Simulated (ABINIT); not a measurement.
**Electronic-structure run, with input and output: TiB₂ (part 1 of 4)**

System: TiB₂ (P6/mmm, 3 atoms in the cell).
Method: Kohn-Sham DFT of a periodic cell, rPW86PBE, JTH PAW PBE v2.0, no spin polarisation (ABINIT 10.8.3).

The structure derives from an entry of the Crystallography Open Database.

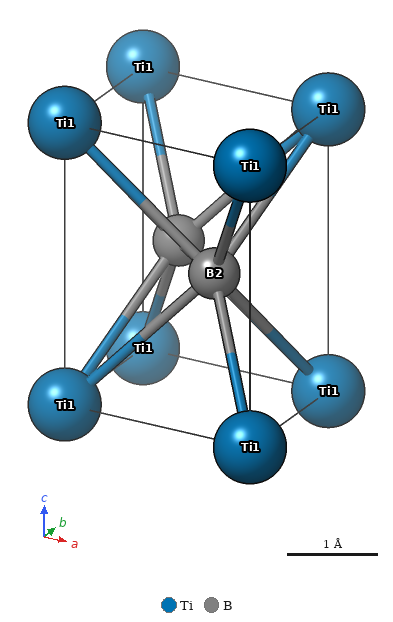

**Figure 1.** The input geometry (ball-and-stick view of the cell of the calculation, seen slightly off an axis; atoms are numbered from 1 in the order of the input).

Results in brief

- outcome: converged
- space group (tolerance 0.01 Å): P6/mmm (191)
- electrons treated: 18
- free energy: −1757.4257 eV
- Fermi energy: 9.973 eV
- gap on the k-point mesh: none (metallic)
- pressure: 3.95 GPa
- largest force (length of the vector): under 0.001 eV/Å
- hardware: 1 thread of Arm Neoverse V1, 24 GiB of memory available, shared host
- wall time: 30 s
- peak memory: 0.11 GiB

The input
```
# Datasets: ground state, then fixed potential
ndtset 2

# Pseudopotentials
pp_dirpath "./"
pseudos "Ti.GGA_PBE-JTH.xml, B.GGA_PBE-JTH.xml"

# Structure
acell 5.7243583767 5.7243583766 6.1007918207
rprim
     1.0000000000     0.0000000000     0.0000000000
    -0.5000000000     0.8660254038     0.0000000000
     0.0000000000     0.0000000000     1.0000000000
ntypat 2
znucl 22 5
natom 3
typat 1 2 2
xred
     0.0000000000     0.0000000000     0.0000000000
     0.6666666667     0.3333333333     0.5000000000
     0.3333333333     0.6666666667     0.5000000000

# Plane-wave basis
ecut 15.0
pawecutdg 30.0

# Exchange and correlation
ixc -144130

# Bands and occupations
occopt 3
tsmear 0.00183747

# SCF cycle
nstep 100

# Output
iomode 3
prtwf 0
prteig 0
prtebands 0
prtden1 1
prtvha1 1
prtvclmb1 1
prtpot1 1

# Dataset 1
kptopt1 1
ngkpt1 10 10 8
nshiftk1 1
shiftk1 0.0 0.0 0.0
nband1 13
tolvrs1 1.0e-9

# Dataset 2: bands along G-M-K-G-A-L-H-A
iscf2 -2
getden2 1
nband2 17
nbdbuf2 2
tolwfr2 1.0e-12
kptopt2 -7
ndivsm2 5
prteig2 1
kptbounds2
     0.0000000000     0.0000000000     0.0000000000
     0.5000000000     0.0000000000     0.0000000000
     0.3333333333     0.3333333333     0.0000000000
     0.0000000000     0.0000000000     0.0000000000
     0.0000000000     0.0000000000     0.5000000000
     0.5000000000     0.0000000000     0.5000000000
     0.3333333333     0.3333333333     0.5000000000
     0.0000000000     0.0000000000     0.5000000000
```

Launched with:
```bash
abinit run.abi > log 2>&1
```

What the program printed
```
.Version 10.8.3 of ABINIT
 DATASET    1 : space group P6/m m m (#191); Bravais hP (primitive hexag.)
================================================================================
 Values of the parameters that define the memory need for DATASET  1.
     intxc =       0    ionmov =       0      iscf =      17    lmnmax =      18
     lnmax =       6     mgfft =      24  mpssoang =       3    mqgrid =    3001
     natom =       3  nloc_mem =       2    nspden =       1   nspinor =       1
    nsppol =       1      nsym =      24    n1xccc =       1    ntypat =       2
    occopt =       3   xclevel =       2
       mpw =         494          nfft =        9600          nkpt =          70
 PAW method is used; the additional fine FFT grid is defined by:
   mgfftf=        32    nfftf =     28800
================================================================================
================================================================================

 DATASET    2 : space group P6/m m m (#191); Bravais hP (primitive hexag.)
================================================================================
 Values of the parameters that define the memory need for DATASET  2.
     intxc =       0    ionmov =       0      iscf =      -2    lmnmax =      18
     lnmax =       6     mgfft =      24  mpssoang =       3    mqgrid =    3001
     natom =       3  nloc_mem =       2    nspden =       1   nspinor =       1
    nsppol =       1      nsym =      24    n1xccc =       1    ntypat =       2
    occopt =       3   xclevel =       2
       mpw =         494          nfft =        9600          nkpt =          56
 PAW method is used; the additional fine FFT grid is defined by:
   mgfftf=        32    nfftf =     28800
================================================================================
================================================================================

--------------------------------------------------------------------------------
------------- Echo of variables that govern the present computation ------------
--------------------------------------------------------------------------------
 -outvars: echo values of preprocessed input variables --------
            acell      5.7243583767E+00  5.7243583766E+00  6.1007918207E+00 Bohr
              amu      4.78800000E+01  1.08110000E+01
             ecut      1.50000000E+01 Hartree
           getden1          0
           getden2          1
             iscf1         17
             iscf2         -2
                       outvar_i_n : Printing only first  50 k-points.
              ixc     -144130
           jdtset        1    2
                       outvar_i_n : Printing only first  50 k-points.
           kptopt1          1
           kptopt2         -7
         kptrlatt       10    0    0      0   10    0      0    0    8
          kptrlen1     4.88063346E+01
          kptrlen2     3.00000000E+01
            natom           3
            nband1         13
            nband2         17
           nbdbuf1          0
           nbdbuf2          2
           ndtset           2
           ndivsm1          0
           ndivsm2          5
            ngfft          20      20      24
          ngfftdg          30      30      32
             nkpt1         70
             nkpt2         56
            nstep         100
             nsym          24
           ntypat           2
                       prtocc : prtvol=0, do not print more k-points.
           occopt           3
        pawecutdg      3.00000000E+01 Hartree
         pawxcdev           0
        prtebands           0
           prteig1          0
           prteig2          1
           prtpot1          1
           prtpot2          0
         prtvclmb1          1
         prtvclmb2          0
           prtvha1          1
           prtvha2          0
            prtwf           0
            rprim      1.0000000000E+00  0.0000000000E+00  0.0000000000E+00
                      -5.0000000000E-01  8.6602540380E-01  0.0000000000E+00
                       0.0000000000E+00  0.0000000000E+00  1.0000000000E+00
           shiftk1     0.00000000E+00  0.00000000E+00  0.00000000E+00
           shiftk2     5.00000000E-01  5.00000000E-01  5.00000000E-01
          spgroup         191
           tolvrs1     1.00000000E-09
           tolvrs2     0.00000000E+00
           tolwfr1     0.00000000E+00
           tolwfr2     1.00000000E-12
           tsmear      1.83747000E-03 Hartree
            typat      1  2  2
           useylm           1
                       outvars : Printing only first  50 k-points.
           xangst      0.0000000000E+00  0.0000000000E+00  0.0000000000E+00
                       1.5145999990E+00  8.7445471712E-01  1.6141999989E+00
                       1.7639201954E-11  1.7489094342E+00  1.6141999989E+00
            xcart      0.0000000000E+00  0.0000000000E+00  0.0000000000E+00
                       2.8621791884E+00  1.6524799249E+00  3.0503959103E+00
                       3.3333260772E-11  3.3049598497E+00  3.0503959103E+00
             xred      0.0000000000E+00  0.0000000000E+00  0.0000000000E+00
                       6.6666666667E-01  3.3333333333E-01  5.0000000000E-01
                       3.3333333333E-01  6.6666666667E-01  5.0000000000E-01
            znucl       22.00000    5.00000

================================================================================

 chkinp: Checking input parameters for consistency, jdtset=   1.

 chkinp: Checking input parameters for consistency, jdtset=   2.

================================================================================
== DATASET  1 ==================================================================

--- !DatasetInfo
iteration_state: {dtset: 1, }
dimensions: {natom: 3, nkpt: 70, mband: 13, nsppol: 1, nspinor: 1, nspden: 1, mpw: 494, }
cutoff_energies: {ecut:  15.0, pawecutdg:  30.0, }
electrons: {nelect:   1.80000000E+01, charge:   0.00000000E+00, occopt:   3.00000000E+00, tsmear:   1.83747000E-03, }
meta: {optdriver: 0, ionmov: 0, optcell: 0, iscf: 17, paral_kgb: 0, }
...

 Real(R)+Recip(G) space primitive vectors, cartesian coordinates (Bohr,Bohr^-1):
 R(1)=  5.7243584  0.0000000  0.0000000  G(1)=  0.1746921  0.1008585  0.0000000
 R(2)= -2.8621792  4.9574398  0.0000000  G(2)=  0.0000000  0.2017170  0.0000000
 R(3)=  0.0000000  0.0000000  6.1007918  G(3)=  0.0000000  0.0000000  0.1639131
 Unit cell volume ucvol=  1.7312926E+02 bohr^3
 Angles (23,13,12)=  9.00000000E+01  9.00000000E+01  1.20000000E+02 degrees

 Coarse grid specifications (used for wave-functions):

 getcut: wavevector=  0.0000  0.0000  0.0000  ngfft=  20  20  24
         ecut(hartree)=     15.000   => boxcut(ratio)=   2.00398

 Fine grid specifications (used for densities):

 getcut: wavevector=  0.0000  0.0000  0.0000  ngfft=  30  30  32
         ecut(hartree)=     30.000   => boxcut(ratio)=   2.12711

--- Pseudopotential description ------------------------------------------------
- pspini: atom type   1  psp file is ./Ti.GGA_PBE-JTH.xml
 Pseudopotential format is: paw10
 basis_size (lnmax)=  6 (lmn_size= 18), orbitals=   0   0   1   1   2   2
 Spheres core radius: rc_sph= 2.30802695
 Shapefunction is BESSEL type: shapef(r,l)=aa(1,l)*jl(q(1,l)*r)+aa(2,l)*jl(q(2,l)*r)
 Radius for shape functions =  2.01037111
 Compensation charge density is not taken into account in XC energy/potential

- pspini: atom type   2  psp file is ./B.GGA_PBE-JTH.xml
 Pseudopotential format is: paw10
 basis_size (lnmax)=  4 (lmn_size=  8), orbitals=   0   0   1   1
 Spheres core radius: rc_sph= 1.70616958
 Shapefunction is SIN type: shapef(r)=[sin(pi*r/rshp)/(pi*r/rshp)]**2
 Radius for shape functions =  1.40269776
 Compensation charge density is not taken into account in XC energy/potential

   6.09945348E+02                                ecore*ucvol(ha*bohr**3)
--------------------------------------------------------------------------------

================================================================================

--- !BeginCycle
iteration_state: {dtset: 1, }
solver: {iscf: 17, nstep: 100, nline: 4, wfoptalg: 10, }
tolerances: {tolvrs: 1.00E-09, }
...

     iter   Etot(hartree)      deltaE(h)  residm     nres2
 ETOT  1  -63.663787165031    -6.366E+01 4.193E+00 1.609E+01
 ETOT  2  -64.583869636946    -9.201E-01 2.947E-01 5.612E-01
 ETOT  3  -64.584116875675    -2.472E-04 3.200E-02 1.278E-01
 ETOT  4  -64.584259148761    -1.423E-04 9.074E-03 5.251E-02
 ETOT  5  -64.584210417641     4.873E-05 2.498E-03 2.732E-03
 ETOT  6  -64.584203906814     6.511E-06 1.908E-02 9.036E-05
 ETOT  7  -64.584203961734    -5.492E-08 3.435E-03 1.510E-06
 ETOT  8  -64.584203956136     5.598E-09 2.839E-04 3.186E-07
 ETOT  9  -64.584203955926     2.108E-10 6.393E-04 1.769E-08
 ETOT 10  -64.584203955950    -2.474E-11 9.958E-05 1.312E-09
 ETOT 11  -64.584203955954    -3.340E-12 1.123E-04 2.463E-11

 At SCF step   11       nres2   =  2.46E-11 < tolvrs=  1.00E-09 =>converged.

 Cartesian components of stress tensor (hartree/bohr^3)
  sigma(1 1)= -1.10695119E-04  sigma(3 2)=  0.00000000E+00
  sigma(2 2)= -1.10695119E-04  sigma(3 1)=  0.00000000E+00
  sigma(3 3)= -1.81051461E-04  sigma(2 1)= -2.04118043E-13

--- !ResultsGS
iteration_state: {dtset: 1, }
comment   : Summary of ground state results
lattice_vectors:
- [  5.7243584,   0.0000000,   0.0000000, ]
- [ -2.8621792,   4.9574398,   0.0000000, ]
- [  0.0000000,   0.0000000,   6.1007918, ]
lattice_lengths: [   5.72436,    5.72436,    6.10079, ]
lattice_angles: [ 90.000,  90.000, 120.000, ] # degrees, (23, 13, 12)
lattice_volume:   1.7312926E+02
convergence: {deltae: -3.340E-12, res2:  2.463E-11, residm:  1.123E-04, diffor: null, }
etotal    :  -6.45842040E+01
entropy   :   0.00000000E+00
fermie    :   3.66504691E-01
cartesian_stress_tensor: # hartree/bohr^3
- [ -1.10695119E-04,  -2.04118043E-13,   0.00000000E+00, ]
- [ -2.04118043E-13,  -1.10695119E-04,   0.00000000E+00, ]
- [  0.00000000E+00,   0.00000000E+00,  -1.81051461E-04, ]
pressure_GPa:   3.9467E+00
xred      :
- [  0.0000E+00,   0.0000E+00,   0.0000E+00, Ti]
- [  6.6667E-01,   3.3333E-01,   5.0000E-01,  B]
- [  3.3333E-01,   6.6667E-01,   5.0000E-01,  B]
cartesian_forces: # hartree/bohr
- [ -0.00000000E+00,   2.71576191E-29,  -0.00000000E+00, ]
- [ -0.00000000E+00,  -4.07364287E-29,  -0.00000000E+00, ]
- [ -0.00000000E+00,   1.35788096E-29,  -0.00000000E+00, ]
force_length_stats: {min:   1.35788096E-29, max:   4.07364287E-29, mean:   2.71576191E-29, }
...

 Integrated electronic density in atomic spheres:
 ------------------------------------------------
 Atom  Sphere_radius  Integrated_density
    1        2.30803         10.35887762
    2        1.70617          1.94042732
    3        1.70617          1.94042732

================================================================================

 ----iterations are completed or convergence reached----

 Mean square residual over all n,k,spin=   29.800E-08; max=  11.228E-05
 reduced coordinates (array xred) for    3 atoms
       0.000000000000      0.000000000000      0.000000000000
       0.666666666667      0.333333333333      0.500000000000
       0.333333333333      0.666666666667      0.500000000000
 rms dE/dt=  1.1442E-28; max dE/dt=  3.3658E-28; dE/dt below (all hartree)
    1       0.000000000000      0.000000000000      0.000000000000
    2       0.000000000000      0.000000000000      0.000000000000
    3       0.000000000000      0.000000000000      0.000000000000

 cartesian coordinates (angstrom) at end:
    1      0.00000000000000     0.00000000000000     0.00000000000000
    2      1.51459999897696     0.87445471711930     1.61419999889384
    3      0.00000000001764     1.74890943423860     1.61419999889384

 cartesian forces (hartree/bohr) at end:
    1     -0.00000000000000     0.00000000000000    -0.00000000000000
    2     -0.00000000000000    -0.00000000000000    -0.00000000000000
    3     -0.00000000000000     0.00000000000000    -0.00000000000000
 frms,max,avg= 1.6935751E-29 4.0736429E-29   0.000E+00  0.000E+00  0.000E+00 h/b

 cartesian forces (eV/Angstrom) at end:
    1     -0.00000000000000     0.00000000000000    -0.00000000000000
    2     -0.00000000000000    -0.00000000000000    -0.00000000000000
    3     -0.00000000000000     0.00000000000000    -0.00000000000000
 frms,max,avg= 8.7087133E-28 2.0947514E-27   0.000E+00  0.000E+00  0.000E+00 e/A
 length scales=  5.724358376700  5.724358376600  6.100791820700 bohr
              =  3.029199997936  3.029199997883  3.228399997788 angstroms
 Fermi (or HOMO) energy (hartree) =   0.36650   Average Vxc (hartree)=  -0.45138
 Eigenvalues (hartree) for nkpt=  70  k points:
 kpt#   1, nband= 13, wtk=  0.00125, kpt=  0.0000  0.0000  0.0000 (reduced coord)
  -1.72901   -0.85772   -0.84656   -0.84656   -0.12625    0.27268    0.27268    0.28319
   0.29225    0.43752    0.43752    0.50090    0.50090
      occupation numbers for kpt#   1
   2.00000    2.00000    2.00000    2.00000    2.00000    2.00000    2.00000    2.00000
   2.00000    0.00000    0.00000    0.00000    0.00000
 prteigrs : prtvol=0 or 1, do not print more k-points.

--- !EnergyTerms
iteration_state     : {dtset: 1, }
comment             : Components of total free energy in Hartree
kinetic             :  1.14634195717002E+01
hartree             :  1.15262709647352E+01
xc                  : -5.65165291820672E+00
Ewald energy        : -5.13087759299296E+01
psp_core            :  3.52306337412200E+00
local_psp           : -3.42732574932266E+01
PAW spherical_terms :  1.36965050154978E-01
internal            : -6.45839673806506E+01
'-kT*entropy'       : -2.35956523736979E-04
total_energy        : -6.45842033371744E+01
total_energy_eV     : -1.75742570239683E+03
...
```
